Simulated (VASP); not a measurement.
System: La₃InN, space group Pm-3m (No. 221).

Structure:
```
La In N
1.0
     5.12750    0.00000    0.00000
     0.00000    5.12750    0.00000
     0.00000    0.00000    5.12750
La In N
3 1 1
Direct
  0.50000 0.00000 0.50000
  0.00000 0.50000 0.50000
  0.50000 0.50000 0.00000
  0.00000 0.00000 0.00000
  0.50000 0.50000 0.50000
```

How it was computed, with VASP 6.6.1: plane-wave DFT, no spin polarisation; energies at scaled volumes of the given cell, shape and fractions fixed, counted from the fit's minimum, third-order Birch-Murnaghan fit. Level: PBE.

```tsv
setting	value
k mesh	5×5×5
occupations	Fermi–Dirac
smearing width	0.05 eV
potentials	VASP PAW PBE potentials, recommended
wave cutoff	520 eV
```

Predict the energy and pressure against volume. The volume takes the values 25.34, 25.88, 26.42, 26.96, 27.50, 28.04, 28.58 Å³/atom.

A third-order Birch–Murnaghan fit gives V0 = 27.20 Å³/atom, B0 = 65.3 GPa and B′ = 3.7. The energy is 28.90 meV/atom at volume 25.34 Å³/atom and 13.14 meV/atom at 28.58 Å³/atom; the lowest computed point is at volume 26.96 Å³/atom (0.44 meV/atom). The pressure falls from 5.22 GPa at volume 25.34 Å³/atom to −2.98 GPa at 28.58 Å³/atom, and changes sign near 27.19 Å³/atom.

```tsv
volume (Å³/atom)	energy (meV/atom)	pressure (GPa)
25.34	28.90	5.22
25.88	14.09	3.51
26.42	4.78	1.96
26.96	0.44	0.55
27.50	0.65	-0.74
28.04	5.01	-1.91
28.58	13.14	-2.98
```

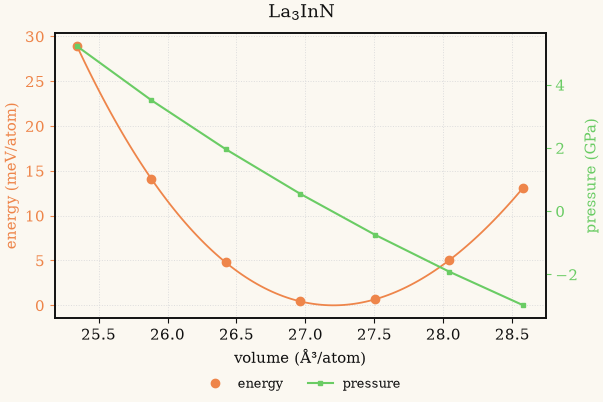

Wall-clock times with 5 atoms in the input: PBE single point, 48 s; PBE equation of state (7 runs), 45 s to 5.7 min each. They ran on one MPI rank of AMD EPYC 9R45 (Zen 5). Launch command: `mpirun -np 1 vasp_std > vasp.out`. This isn't a like-for-like benchmark. The hosts were shared with other jobs.
